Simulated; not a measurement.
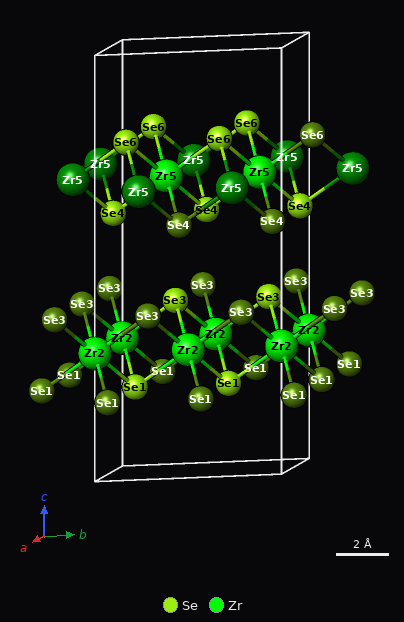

Fig. 1: The structure (ball-and-stick view of the 1 × 2 repeat of the cell, with the vacuum cut short, seen slightly off an axis; neighbours outside the cell are drawn fainter; atoms are numbered from 1 in the order of the input). An atom can appear more than once, as a periodic image.

Single-point calculation, with input and output: ZrSe$_{2}$

The run: single-point calculation of ZrSe$_{2}$ (slab, 6 atoms in the cell). Method and program: DFT PBE+D3(BJ), scalar-relativistic, plane waves, PAW, PAW set soft_1, no spin polarisation.

The structure derives from an entry of the Crystallography Open Database. Figures and captions count atoms from 1; the log counts them from 0 in places.

### Input
```yaml
crystal:
  lattice:
    - [3.7546299766, 0.0, 0.0]
    - [-1.8773149883, 3.2516049415, 0.0]
    - [0.0, 0.0, 23.8752162752]
  atoms:
    - { symbol: Se, position: [0.6666666667, 0.3333333333, 0.188479968] }
    - { symbol: Zr, position: [0.0, 0.0, 0.2552355547] }
    - { symbol: Se, position: [0.3333333333, 0.6666666667, 0.3219911413] }
    - { symbol: Se, position: [0.3333333333, 1.0, 0.4710997382] }
    - { symbol: Zr, position: [-0.3333333333, 0.6666666667, 0.5378553249] }
    - { symbol: Se, position: [0.0, 1.3333333333, 0.6046109115] }
basis:
  ecutwfc: 420
kpoints:
  mp_grid: { grid: [9, 9, 1] }
hamiltonian:
  xc: pbe
  pseudopotentials: { kind: paw, paw: { folder: soft_1 } }
  dispersion: d3bj
scf:
  occupations: { method: gaussian, width: 0.05 }
output:
  forces: true
  eigenvalues: true
efield:
  axis: 3
  dipole_correction: true
  ramp_width: 0.04
```

Hardware: 1 thread of Arm Neoverse V1, 24 GiB of memory available, shared host.

Launch command:
```bash
dft run input.yaml --threads 1 --pin off --max-ram 3072MiB --backend cpu --events-out ev --progress --plain --runs-dir out
```

### What the program printed
```
Engine: dft, aarch64-unknown-linux-gnu
Pseudopotentials: kind: paw
Pseudopotential: Se, paw, valence charge 16, recommended cutoff 420 eV (normal), [file]
Pseudopotential: Zr, paw, valence charge 12, recommended cutoff 420 eV (normal), [file]
Functional definition: PBE
  parameter kappa = 0.804
  parameter beta = 0.06672455060314922
  exchange = pbe_x(kappa = kappa, mu = beta*pi^2/3)
  correlation = pbe_c(beta = beta)
Crystal: 6 atoms, lattice volume = 291.482 Å³
Basis set: ecut = 420 eV, 5719 PW (Γ), exchange–correlation on 54×54×320 points (8 copies of the dense FFT grid, shifted against one another)
Bands: 53, of which v1, the nominal top of the filled ones, is band 44 counted from 1 (43 counted from 0)
Symmetry: 1 space group operations
k-points: 41 of 81 (time reversal used)
Non-local potential: Se, projectors of the file, l = 0: 2, l = 1: 2, l = 2: 3, l = 3: 1
Non-local potential: Zr, projectors of the file, l = 0: 3, l = 1: 2, l = 2: 2, l = 3: 1
PAW form: soft (Blöchl's): semilocal exchange-correlation on the pseudo side does not see the compensation charge
PAW one-centre angular grid: Se, 590 points (default); XC on 64 Gauss nodes
PAW one-centre angular grid: Zr, 590 points (default); XC on 64 Gauss nodes
Initial density: superposition of atomic densities (neutral atoms: chi_scale 0, normalization atom)
Initial wavefunctions: pseudopotential atomic-orbital guess
Functional: x = pbe(κ = 0.804, μ = 0.2195149727645171), c = pbe(β = 0.06672455060314922)
SCF iter   1: F=—  HF=-30254.991870 eV  |F-HF|=—  |Δ(HF+E_count)|=         —  Δρ=2.74e-2  dr2=3.33e0  ethr=3.10e-3  p=0.000 e·Å  D=3.95e-7 V/Å  ΔV_dip=-0.00 eV  dr2_dipole=1.91e-9  V_vac-E_F(+/−)=6.57/6.57 eV  ⟨swp⟩=7.1  Hψ=8112  notcnv=0  defer=3
efield: sawtooth ramp at fractional position 0.8765 (placed from the atoms, in the widest stretch of the axis that holds none; the zero of the levels goes with the place), width 0.0400; the density the first Hamiltonian is built on has a dipole p = 0.000 e·Å; the dipole correction subtracts the counter field D = 3.95e-7 V/Å, which shifts the + side's vacuum level by -0.00 eV against the − side's; the planar-averaged density in the ramp window peaks in size at 1.1e-6 e/Å³
preconditioner: auto → Resta (q_TF=auto, 2.235 Å⁻¹)  ε∞=3.3  [insulator: Δε(μ)=0.894 eV  Ē_g=8.175 eV  σ=0.050 eV  W_gap=1.00  n_scr=70 (ndim 8)  ℏωp=12.3 eV  f_vac=0.458  D(μ)=0.00/eV (n_scr^D=0)  ε∞_Penn≈3.3  vacuum switching on, ρ_ref=4.8e-3 e/Å³]
SCF iter   2: F=—  HF=-30254.179020 eV  |F-HF|=—  |Δ(HF+E_count)|=   8.13e-1  Δρ=1.21e-2  dr2=6.69e-1  ethr=3.10e-3  p=-0.000 e·Å  D=-1.99e-6 V/Å  ΔV_dip=0.00 eV  dr2_dipole=3.64e-11  V_vac-E_F(+/−)=6.21/6.21 eV  ⟨swp⟩=3.0  Hψ=3494  notcnv=0  defer=117
SCF iter   3: F=—  HF=-30254.076753 eV  |F-HF|=—  |Δ(HF+E_count)|=   1.02e-1  Δρ=6.18e-3  dr2=1.26e-1  ethr=7.60e-4  p=-0.000 e·Å  D=-3.06e-6 V/Å  ΔV_dip=0.00 eV  dr2_dipole=2.31e-11  V_vac-E_F(+/−)=5.71/5.71 eV  ⟨swp⟩=2.1  Hψ=2915  notcnv=0  defer=117
SCF iter   4: F=—  HF=-30254.067917 eV  |F-HF|=—  |Δ(HF+E_count)|=   8.84e-3  Δρ=1.69e-3  dr2=9.21e-3  ethr=1.43e-4  p=0.000 e·Å  D=9.83e-7 V/Å  ΔV_dip=-0.00 eV  dr2_dipole=1.90e-10  V_vac-E_F(+/−)=5.50/5.50 eV  ⟨swp⟩=2.3  Hψ=2992  notcnv=0  defer=117
SCF iter   5: F=—  HF=-30254.070478 eV  |F-HF|=—  |Δ(HF+E_count)|=   2.56e-3  Δρ=3.67e-4  dr2=6.11e-4  ethr=1.05e-5  p=-0.000 e·Å  D=-3.53e-6 V/Å  ΔV_dip=0.00 eV  dr2_dipole=6.93e-10  V_vac-E_F(+/−)=5.39/5.39 eV  ⟨swp⟩=2.0  Hψ=2617  notcnv=0  defer=117
SCF iter   6: F=—  HF=-30254.070774 eV  |F-HF|=—  |Δ(HF+E_count)|=   2.96e-4  Δρ=1.73e-4  dr2=5.59e-4  ethr=6.95e-7  p=0.000 e·Å  D=9.84e-6 V/Å  ΔV_dip=-0.00 eV  dr2_dipole=8.55e-9  V_vac-E_F(+/−)=5.36/5.36 eV  ⟨swp⟩=2.1  Hψ=3876  notcnv=0  defer=117
SCF iter   7: F=—  HF=-30254.070718 eV  |F-HF|=—  |Δ(HF+E_count)|=   5.54e-5  Δρ=9.91e-5  dr2=1.24e-4  ethr=6.35e-7  p=-0.000 e·Å  D=-2.59e-6 V/Å  ΔV_dip=0.00 eV  dr2_dipole=1.07e-9  V_vac-E_F(+/−)=5.37/5.37 eV  ⟨swp⟩=2.0  Hψ=2448  notcnv=0  defer=117
SCF iter   8: F=—  HF=-30254.070706 eV  |F-HF|=—  |Δ(HF+E_count)|=   1.24e-5  Δρ=3.45e-5  dr2=7.89e-6  ethr=1.40e-7  p=0.000 e·Å  D=6.70e-7 V/Å  ΔV_dip=-0.00 eV  dr2_dipole=4.69e-11  V_vac-E_F(+/−)=5.36/5.36 eV  ⟨swp⟩=2.0  Hψ=2489  notcnv=0  defer=117
SCF iter   9: F=—  HF=-30254.070773 eV  |F-HF|=—  |Δ(HF+E_count)|=   6.69e-5  Δρ=1.57e-5  dr2=1.28e-6  ethr=8.96e-9  p=-0.000 e·Å  D=-6.49e-7 V/Å  ΔV_dip=0.00 eV  dr2_dipole=7.72e-11  V_vac-E_F(+/−)=5.36/5.36 eV  ⟨swp⟩=3.1  Hψ=4711  notcnv=0  defer=117
SCF iter  10: F=-30254.070773 eV  HF=-30254.070773 eV  |F-HF|=1.46e-8  |Δ(HF+E_count)|=   1.18e-7  Δρ=3.50e-6  dr2=6.60e-8  ethr=1.14e-10  p=0.000 e·Å  D=2.39e-6 V/Å  ΔV_dip=-0.00 eV  dr2_dipole=5.54e-10  V_vac-E_F(+/−)=5.36/5.36 eV  ⟨swp⟩=12.5  Hψ=10772  notcnv=0
SCF 1 converged in 10 iterations: F = -30254.070773 eV  dr2 = 6.60e-8
  greatest PAW one-centre occupation: 1.000 electrons in one spin orbital (limit 2), on the Se atom at site 3 (counted from 0), in its partial waves of l = 2
```

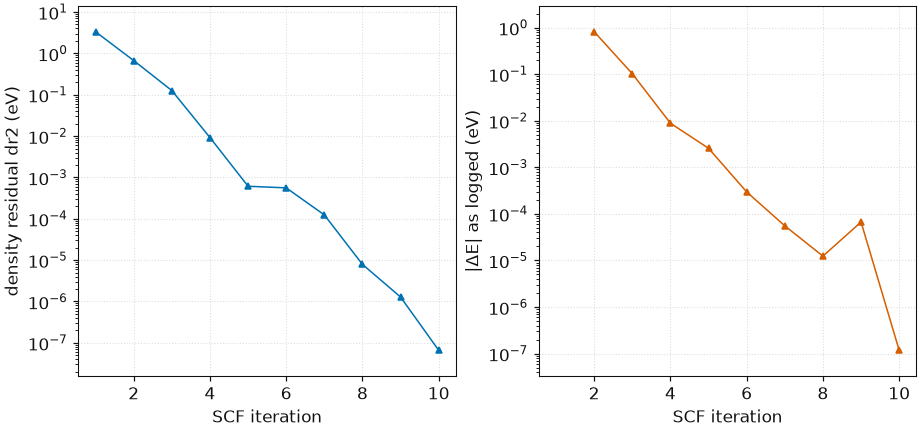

Fig. 2: Convergence of the self-consistent field: density residual dr2 and size of the energy change against the SCF iteration. The residual falls at every step.

```
SCF converged after 10 iterations
Free energy (F): -30254.070773 eV
Harris-Foulkes:  -30254.070773 eV  (|F-HF|=1.46e-8)
Internal energy: -30254.070773 eV  (E = F + TS)
E sigma→0 (E₀):  -30254.070773 eV
Entropy (-TS):   -0.000000 eV (-0.000 meV/atom)
Fermi energy:    2.043859 eV
Dipole field:    D = -0.000024 V/Å  (p = -0.000038 e·Å, saw-weighted, corrected)
Work function:   Φ+ = 5.3590 eV   Φ− = 5.3584 eV
Levels:          The Fermi level and band energies are counted from a zero that moves with the ramp; work functions are not
--- Per-component energies (eV) ---
  E_band       = -2394.428733
  E_kinetic    = 1074.597418
  E_local      = -63437.200208  (includes V_loc(G=0)·N_el)
  E_nonlocal   = -1272.360440
  E_hartree    = 31454.607254
  E_xc         = -651.766889
  E_vxc        = -729.429081  (∫ρ·V_xc dr)
  E_paw        = -14446.606752  (= ΣΔE_a)
  E_vpaw       = -939.247124  (= ΣTr[D̂ρ^β])
  E_aug_tail   = -0.001564  (compensation charges beyond the density's cutoff)
  E_efield     = 0.000000  (sawtooth field / dipole correction)
  E_vefield    = 0.000000  (∫n·V_field dr)
  E_ewald      = 17026.540581
  E_disp       = -1.880172  (pairwise vdW)
  E_smearing   = -0.000000  (= −TS)
  E_closure    = 0.000000  (closes the sum)
  Σ components = -30254.070773   (vs F -30254.070773, Δ=0.00e0)
--- Forces (eV/Å), atoms counted from 1 ---
  atom   1  Se     0.00142003    -0.00395587     0.00578931
  atom   2  Zr    -0.00102291    -0.00077792     0.04623484
  atom   3  Se     0.00435224    -0.01400430     0.05294885
  atom   4  Se    -0.00435221     0.01400419    -0.05292093
  atom   5  Zr     0.00102312     0.00077787    -0.04626245
  atom   6  Se    -0.00142028     0.00395604    -0.00577565
  max |Σ_I F_I| component: 1.40e-5 eV/Å
--- Band table (eV; the first three rows and the last of 41) ---
  k-point 0: bands = ["-47.5661", "-47.5660", "-45.0126", "-45.0126", "-45.0116", "-45.0116", "-45.0067", "-45.0065", "-45.0048", "-45.0048", "-45.0037", "-45.0037", "-44.9901", "-44.9901", "-44.9900", "-44.9900", "-44.9835", "-44.9834", "-44.9833", "-44.9832", "-44.9828", "-44.9827", "-25.6114", "-25.6113", "-25.4965", "-25.4964", "-25.4953", "-25.4953", "-11.2073", "-11.1423", "-10.3331", "-10.2448", "-2.4913", "-2.1342", "-0.6396", "-0.6392", "-0.6293", "-0.6292", "0.2910", "1.0091", "1.8515", "1.8524", "1.8868", "1.8868", "2.9751", "2.9755", "2.9777", "2.9781", "3.4042", "3.6538", "6.3071", "6.3138", "6.3738"]
  k-point 1: bands = ["-47.5647", "-47.5647", "-45.0125", "-45.0125", "-45.0116", "-45.0115", "-45.0066", "-45.0065", "-45.0047", "-45.0047", "-45.0037", "-45.0037", "-44.9901", "-44.9900", "-44.9899", "-44.9898", "-44.9835", "-44.9834", "-44.9832", "-44.9832", "-44.9827", "-44.9827", "-25.6058", "-25.6057", "-25.5192", "-25.5191", "-25.5016", "-25.5016", "-11.0965", "-11.0321", "-10.3234", "-10.2405", "-2.3333", "-1.9852", "-1.0438", "-0.9298", "-0.5805", "-0.5732", "0.6711", "0.9045", "0.9600", "1.2342", "1.4554", "1.4735", "3.0142", "3.0276", "3.4172", "3.4257", "3.6666", "3.9638", "5.6712", "5.7977", "6.2508"]
  k-point 2: bands = ["-47.5613", "-47.5613", "-45.0121", "-45.0121", "-45.0115", "-45.0115", "-45.0065", "-45.0063", "-45.0046", "-45.0046", "-45.0037", "-45.0037", "-44.9900", "-44.9900", "-44.9895", "-44.9894", "-44.9835", "-44.9834", "-44.9831", "-44.9830", "-44.9826", "-44.9826", "-25.5927", "-25.5926", "-25.5777", "-25.5776", "-25.5145", "-25.5145", "-10.8062", "-10.7440", "-10.2930", "-10.2246", "-1.9499", "-1.6872", "-1.4787", "-1.2948", "-0.4881", "-0.4765", "-0.4578", "-0.4243", "0.9213", "0.9633", "0.9934", "1.2033", "2.7189", "2.7719", "3.9866", "3.9999", "4.0904", "4.3758", "5.3679", "5.6959", "6.2182"]
  k-point 40: bands = ["-47.5555", "-47.5555", "-45.0124", "-45.0123", "-45.0107", "-45.0107", "-45.0064", "-45.0062", "-45.0046", "-45.0045", "-45.0033", "-45.0033", "-44.9899", "-44.9898", "-44.9888", "-44.9888", "-44.9834", "-44.9833", "-44.9830", "-44.9830", "-44.9824", "-44.9823", "-25.6687", "-25.6687", "-25.5665", "-25.5664", "-25.5473", "-25.5472", "-10.3678", "-10.3049", "-10.1282", "-10.0731", "-2.2949", "-2.2502", "-1.6068", "-1.4728", "-0.8906", "-0.6596", "-0.6333", "-0.5150", "0.1828", "0.2347", "0.3426", "0.5613", "2.7746", "2.8452", "4.1948", "4.3119", "4.7691", "4.8020", "5.9371", "6.0621", "6.7703"]
```

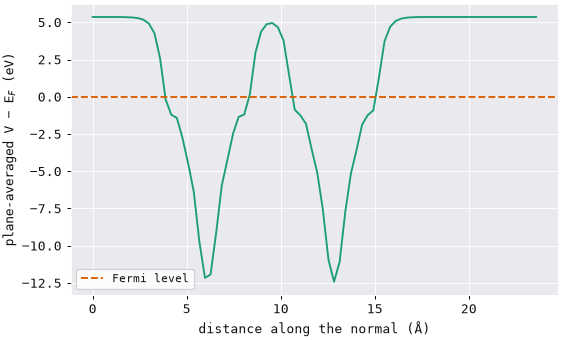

Fig. 3: Plane average of the electrostatic potential energy of an electron across the cell, from the Fermi level. The vacuum level lies 5.36 eV above the Fermi level.

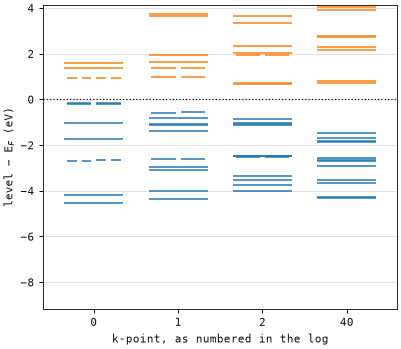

Fig. 4: Kohn–Sham levels near the Fermi level (dotted) at the few k-points that the log prints; levels within 0.02 eV of each other stand side by side. Among these points the highest filled and lowest empty levels are 0.83 eV apart; the gap on the full mesh, 0.31 eV, has an edge at a point that isn't printed.

### Summary

- outcome: converged
- electrons treated: 88
- free energy: −30254.0708 eV
- work function, top face: 5.36 eV
- work function, bottom face: 5.36 eV
- Fermi energy: 2.044 eV
- gap on the k-point mesh: 0.31 eV
- work function (upper face): 5.36 eV
- largest force (length of the vector): 0.055 eV/Å
- wall time: 80 s
- peak memory: 0.71 GiB
